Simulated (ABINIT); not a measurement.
**Geometry relaxation of Ta2C (part 1 of 3)**

- system: Ta2C (P-3m1, 3 atoms in the cell)
- method: Kohn-Sham DFT of a periodic cell, LDA, JTH PAW LDA v2.0, no spin polarisation (ABINIT 10.8.3)

The structure derives from an entry of the Crystallography Open Database.

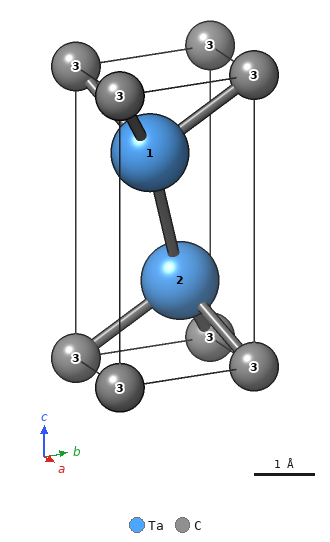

Figure 1. The input geometry (ball-and-stick view of the cell of the calculation, seen slightly off an axis; atoms are numbered from 1 in the order of the input). An atom can appear more than once, as a periodic image. Near neighbours in the periodic cell (some may lie outside the picture): Ta has 3 C at 2.18 Å and 12 Ta at 3.04 to 3.11 Å; C has 6 Ta at 2.18 Å.

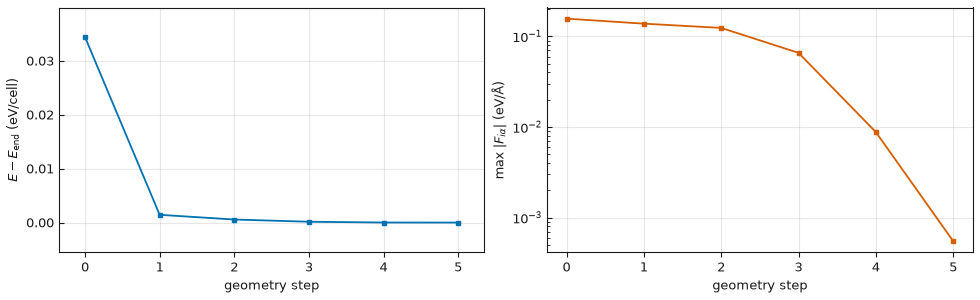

Figure 2. Progress of the relaxation, step by step (steps are counted from 0).

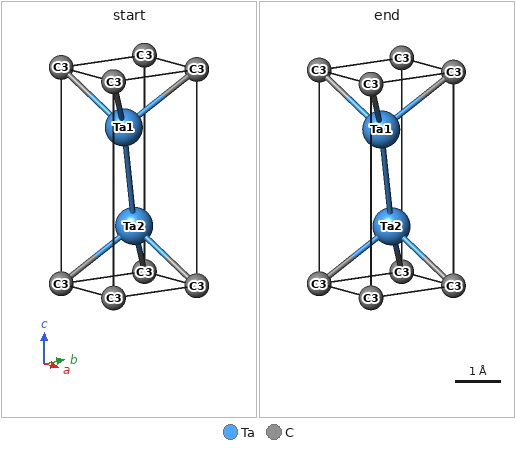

Figure 3. Before (left) and after (right) the relaxation, at one scale (ball-and-stick view of the cell of the calculation, seen slightly off an axis). The energy falls by 34.4 meV per cell of the calculation in 5 geometry steps. Largest force component: 0.16 eV/Å at the start, 0.00055 eV/Å at the end. The largest moves relative to the cell, 0.004 Å, are those of Ta1 and Ta2. C stays in place. The volume changes by −3.1 %, with a = b 3.106 → 3.077 Å (−0.9 %), c 4.946 → 4.887 Å (−1.2 %). Distances before and after: Ta1–Ta2 3.039 → 2.998 Å, Ta1–Ta1 3.106 → 3.077 Å, Ta1–C3 2.184 → 2.164 Å. The space group stays P-3m1 (No. 164). (Atoms are counted from 1 in the order of the input.)

These pictures come from the run below.

## Input file
```
pp_dirpath "./"
pseudos "Ta.LDA_PW-JTH.xml, C.LDA_PW-JTH.xml"

acell 3.1059 3.1059 4.9464 Angstrom
rprim
     1.0000000000     0.0000000000     0.0000000000
    -0.5000000000     0.8660254038     0.0000000000
     0.0000000000     0.0000000000     1.0000000000
ntypat 2
znucl 73 6
natom 3
typat 1 1 2
xred
     0.6666666667     0.3333333333     0.7479900000
     0.3333333333     0.6666666667     0.2520100000
     0.0000000000     0.0000000000     0.0000000000
chkprim 0
chksymtnons 0
tolsym 1.0e-6

ecut 19.0
pawecutdg 38.0
pawovlp -1

kptopt 1
ngkpt 10 10 6
nshiftk 1
shiftk 0.0 0.0 0.0

ixc 7

nband 19
occopt 3
tsmear 0.05 eV

nstep 100
tolvrs 1.0e-9

iomode 3
prtwf 0
prtden 0
prteig 0
prtebands 0
enunit 2

ionmov 2
ntime 60
tolmxf 0.0005
optcell 2
dilatmx 1.08
ecutsm 0.5
```

Launch command:
```bash
abinit run.abi > log 2>&1
```

## What the program printed
```
.Version 10.8.3 of ABINIT
 Symmetries : space group P-3 m 1 (#164); Bravais hP (primitive hexag.)
================================================================================
 Values of the parameters that define the memory need of the present run
     intxc =       0    ionmov =       2      iscf =      17    lmnmax =      18
     lnmax =       6     mgfft =      40  mpssoang =       3    mqgrid =    3001
     natom =       3  nloc_mem =       2    nspden =       1   nspinor =       1
    nsppol =       1      nsym =      12    n1xccc =       1    ntypat =       2
    occopt =       3   xclevel =       1
       mpw =        1402          nfft =       29160          nkpt =          72
 PAW method is used; the additional fine FFT grid is defined by:
   mgfftf=        60    nfftf =     77760
================================================================================
================================================================================

--------------------------------------------------------------------------------
------------- Echo of variables that govern the present computation ------------
--------------------------------------------------------------------------------
 -outvars: echo values of preprocessed input variables --------
            acell      5.8693003745E+00  5.8693003745E+00  9.3473413092E+00 Bohr
              amu      1.80947900E+02  1.20110000E+01
          chkprim           0
      chksymtnons           0
          dilatmx      1.08000000E+00
             ecut      1.90000000E+01 Hartree
           ecutsm      5.00000000E-01 Hartree
           enunit           2
           ionmov           2
                       outvar_i_n : Printing only first  50 k-points.
              ixc           7
                       outvar_i_n : Printing only first  50 k-points.
         kptrlatt       10    0    0      0   10    0      0    0    6
          kptrlen      5.60840479E+01
            natom           3
            nband          19
            ngfft          27      27      40
          ngfftdg          36      36      60
             nkpt          72
            nstep         100
             nsym          12
            ntime          60
           ntypat           2
                       prtocc : prtvol=0, do not print more k-points.
           occopt           3
          optcell           2
        pawecutdg      3.80000000E+01 Hartree
          pawovlp     -1.0000000000E+00
           prtden           0
        prtebands           0
           prteig           0
            prtwf           0
            rprim      1.0000000000E+00  0.0000000000E+00  0.0000000000E+00
                      -5.0000000000E-01  8.6602540380E-01  0.0000000000E+00
                       0.0000000000E+00  0.0000000000E+00  1.0000000000E+00
          spgroup         164
           tolmxf      5.00000000E-04
           tolsym      1.00000000E-06
           tolvrs      1.00000000E-09
           tsmear      1.83746611E-03 Hartree
            typat      1  1  2
           useylm           1
                       outvars : Printing only first  50 k-points.
           xangst      1.5529500000E+00  8.9659610055E-01  3.6998577360E+00
                      -3.3163956572E-16  1.7931922011E+00  1.2465422640E+00
                       0.0000000000E+00  0.0000000000E+00  0.0000000000E+00
            xcart      2.9346501872E+00  1.6943210756E+00  6.9917178259E+00
                      -6.2670795173E-16  3.3886421512E+00  2.3556234833E+00
                       0.0000000000E+00  0.0000000000E+00  0.0000000000E+00
             xred      6.6666666667E-01  3.3333333333E-01  7.4799000000E-01
                       3.3333333333E-01  6.6666666667E-01  2.5201000000E-01
                       0.0000000000E+00  0.0000000000E+00  0.0000000000E+00
            znucl       73.00000    6.00000

================================================================================

 chkinp: Checking input parameters for consistency.

================================================================================
== DATASET  1 ==================================================================

--- !DatasetInfo
iteration_state: {dtset: 1, }
dimensions: {natom: 3, nkpt: 72, mband: 19, nsppol: 1, nspinor: 1, nspden: 1, mpw: 1402, }
cutoff_energies: {ecut:  19.0, pawecutdg:  38.0, }
electrons: {nelect:   3.00000000E+01, charge:   0.00000000E+00, occopt:   3.00000000E+00, tsmear:   1.83746611E-03, }
meta: {optdriver: 0, ionmov: 2, optcell: 2, iscf: 17, paral_kgb: 0, }
...

 Exchange-correlation functional for the present dataset will be:
  LDA: Perdew-Wang 92 LSD fit to Ceperley-Alder data - ixc=7
  J.P.Perdew and Y.Wang, PRB 45, 13244 (1992)

 Real(R)+Recip(G) space primitive vectors, cartesian coordinates (Bohr,Bohr^-1):
 R(1)=  5.8693004  0.0000000  0.0000000  G(1)=  0.1703781  0.0983678  0.0000000
 R(2)= -2.9346502  5.0829632  0.0000000  G(2)=  0.0000000  0.1967356  0.0000000
 R(3)=  0.0000000  0.0000000  9.3473413  G(3)=  0.0000000  0.0000000  0.1069823
 Unit cell volume ucvol=  2.7886333E+02 bohr^3
 Angles (23,13,12)=  9.00000000E+01  9.00000000E+01  1.20000000E+02 degrees

 Coarse grid specifications (used for wave-functions):

 getcut: wavevector=  0.0000  0.0000  0.0000  ngfft=  27  27  40
         ecut(hartree)=     22.162   => boxcut(ratio)=   2.01932

 Fine grid specifications (used for densities):

 getcut: wavevector=  0.0000  0.0000  0.0000  ngfft=  36  36  60
         ecut(hartree)=     44.323   => boxcut(ratio)=   2.04661

--- Pseudopotential description ------------------------------------------------
- pspini: atom type   1  psp file is ./Ta.LDA_PW-JTH.xml
 Pseudopotential format is: paw10
 basis_size (lnmax)=  6 (lmn_size= 18), orbitals=   0   0   1   1   2   2
 Spheres core radius: rc_sph= 2.41973345
 Shapefunction is SIN type: shapef(r)=[sin(pi*r/rshp)/(pi*r/rshp)]**2
 Radius for shape functions =  2.11065461
 Compensation charge density is not taken into account in XC energy/potential

- pspini: atom type   2  psp file is ./C.LDA_PW-JTH.xml
 Pseudopotential format is: paw10
 basis_size (lnmax)=  4 (lmn_size=  8), orbitals=   0   0   1   1
 Spheres core radius: rc_sph= 1.50736703
 Shapefunction is SIN type: shapef(r)=[sin(pi*r/rshp)/(pi*r/rshp)]**2
 Radius for shape functions =  1.30052589
 Compensation charge density is not taken into account in XC energy/potential

   4.67203486E+03                                ecore*ucvol(ha*bohr**3)
--------------------------------------------------------------------------------

================================================================================

=== [ionmov= 2] Broyden-Fletcher-Goldfarb-Shanno method (forces)
================================================================================

--- Iteration: ( 1/60) Internal Cycle: (1/1)
--------------------------------------------------------------------------------

---SELF-CONSISTENT-FIELD CONVERGENCE--------------------------------------------

--- !BeginCycle
iteration_state: {dtset: 1, itime: 1, icycle: 1, }
solver: {iscf: 17, nstep: 100, nline: 4, wfoptalg: 10, }
tolerances: {tolvrs: 1.00E-09, }
...

     iter   Etot(hartree)      deltaE(h)  residm     nres2
 ETOT  1  -121.99336903940    -1.220E+02 5.717E+00 4.969E+00
 ETOT  2  -124.34460654925    -2.351E+00 1.072E-01 4.496E+00
 ETOT  3  -124.32900553716     1.560E-02 3.087E-02 6.823E-01
 ETOT  4  -124.33310744562    -4.102E-03 7.173E-03 1.032E+00
 ETOT  5  -124.32826021396     4.847E-03 6.954E-03 1.063E-02
 ETOT  6  -124.32911448020    -8.543E-04 2.589E-03 2.652E-02
 ETOT  7  -124.32902820086     8.628E-05 3.597E-03 1.047E-03
 ETOT  8  -124.32903059758    -2.397E-06 3.660E-03 5.290E-04
 ETOT  9  -124.32902959578     1.002E-06 1.005E-03 1.470E-04
 ETOT 10  -124.32902926067     3.351E-07 7.745E-04 1.058E-05
 ETOT 11  -124.32902924102     1.965E-08 5.426E-04 1.066E-07
 ETOT 12  -124.32902924123    -2.089E-10 4.779E-04 5.181E-09
 ETOT 13  -124.32902924122     8.228E-12 6.073E-04 3.098E-10

 At SCF step   13       nres2   =  3.10E-10 < tolvrs=  1.00E-09 =>converged.

 Cartesian components of stress tensor (hartree/bohr^3)
  sigma(1 1)=  2.80369321E-04  sigma(3 2)=  0.00000000E+00
  sigma(2 2)=  2.80369319E-04  sigma(3 1)=  0.00000000E+00
  sigma(3 3)=  3.15835043E-04  sigma(2 1)=  0.00000000E+00

--- !ResultsGS
iteration_state: {dtset: 1, itime: 1, icycle: 1, }
comment   : Summary of ground state results
lattice_vectors:
- [  5.8693004,   0.0000000,   0.0000000, ]
- [ -2.9346502,   5.0829632,   0.0000000, ]
- [  0.0000000,   0.0000000,   9.3473413, ]
lattice_lengths: [   5.86930,    5.86930,    9.34734, ]
lattice_angles: [ 90.000,  90.000, 120.000, ] # degrees, (23, 13, 12)
lattice_volume:   2.7886333E+02
convergence: {deltae:  8.228E-12, res2:  3.098E-10, residm:  6.073E-04, diffor: null, }
etotal    :  -1.24329029E+02
entropy   :   0.00000000E+00
fermie    :   9.85322647E-02
cartesian_stress_tensor: # hartree/bohr^3
- [  2.80369321E-04,   0.00000000E+00,   0.00000000E+00, ]
- [  0.00000000E+00,   2.80369319E-04,   0.00000000E+00, ]
- [  0.00000000E+00,   0.00000000E+00,   3.15835043E-04, ]
pressure_GPa:  -8.5966E+00
xred      :
- [  6.6667E-01,   3.3333E-01,   7.4799E-01, Ta]
- [  3.3333E-01,   6.6667E-01,   2.5201E-01, Ta]
- [  0.0000E+00,   0.0000E+00,   0.0000E+00,  C]
cartesian_forces: # hartree/bohr
- [  1.83507066E-28,   3.53159513E-29,   3.05736837E-03, ]
- [ -1.83507066E-28,  -1.76579756E-28,  -3.05736837E-03, ]
- [ -0.00000000E+00,   1.41263805E-28,  -1.44560290E-19, ]
force_length_stats: {min:   1.44560290E-19, max:   3.05736837E-03, mean:   2.03824558E-03, }
...

 Integrated electronic density in atomic spheres:
 ------------------------------------------------
 Atom  Sphere_radius  Integrated_density
    1        2.41973         10.65981918
    2        2.41973         10.65981918
    3        1.50737          2.51474530

---OUTPUT-----------------------------------------------------------------------

 Cartesian coordinates (xcart) [bohr]
  2.93465018722849E+00  1.69432107560420E+00  6.99171782586122E+00
 -6.26707951727793E-16  3.38864215120840E+00  2.35562348332904E+00
  0.00000000000000E+00  0.00000000000000E+00  0.00000000000000E+00
 Reduced coordinates (xred)
  6.66666666666667E-01  3.33333333333333E-01  7.47990000000000E-01
  3.33333333333333E-01  6.66666666666667E-01  2.52010000000000E-01
  0.00000000000000E+00  0.00000000000000E+00  0.00000000000000E+00
 Cartesian forces (fcart) [Ha/bohr]; max,rms= 3.05737E-03 1.44126E-03 (free atoms)
  1.83507065671588E-28  3.53159512539287E-29  3.05736836546539E-03
 -1.83507065671588E-28 -1.76579756269643E-28 -3.05736836546538E-03
 -0.00000000000000E+00  1.41263805015715E-28 -1.44560289664734E-19
 Gradient of E wrt nuclear positions in reduced coordinates (gred)
 -1.07705808926175E-27  3.59019363087252E-28 -2.85782656199261E-02
  1.07705808926175E-27  3.59019363087251E-28  2.85782656199261E-02
 -0.00000000000000E+00 -7.18038726174503E-28  1.35125436725168E-18
 Scale of Primitive Cell (acell) [bohr]
  5.86930037445698E+00  5.86930037445698E+00  9.34734130919025E+00
 Real space primitive translations (rprimd) [bohr]
  5.86930037445698E+00  0.00000000000000E+00  0.00000000000000E+00
 -2.93465018722849E+00  5.08296322681260E+00  0.00000000000000E+00
  0.00000000000000E+00  0.00000000000000E+00  9.34734130919025E+00
 Unitary Cell Volume (ucvol) [Bohr^3]=  2.78863327136654E+02
 Angles (23,13,12)= [degrees]
  9.00000000000000E+01  9.00000000000000E+01  1.19999999999554E+02
 Lengths [Bohr]
  5.86930037445698E+00  5.86930037453608E+00  9.34734130919025E+00
 Stress tensor in cartesian coordinates (strten) [Ha/bohr^3]
  2.80369321067675E-04  0.00000000000000E+00  0.00000000000000E+00
  0.00000000000000E+00  2.80369318898493E-04  0.00000000000000E+00
  0.00000000000000E+00  0.00000000000000E+00  3.15835042617216E-04
 Total energy (etotal) [Ha]= -1.24329029241224E+02

--- Iteration: ( 2/60) Internal Cycle: (1/1)
--------------------------------------------------------------------------------

---SELF-CONSISTENT-FIELD CONVERGENCE--------------------------------------------

--- !BeginCycle
iteration_state: {dtset: 1, itime: 2, icycle: 1, }
solver: {iscf: 17, nstep: 100, nline: 4, wfoptalg: 10, }
tolerances: {tolvrs: 1.00E-09, }
...
```
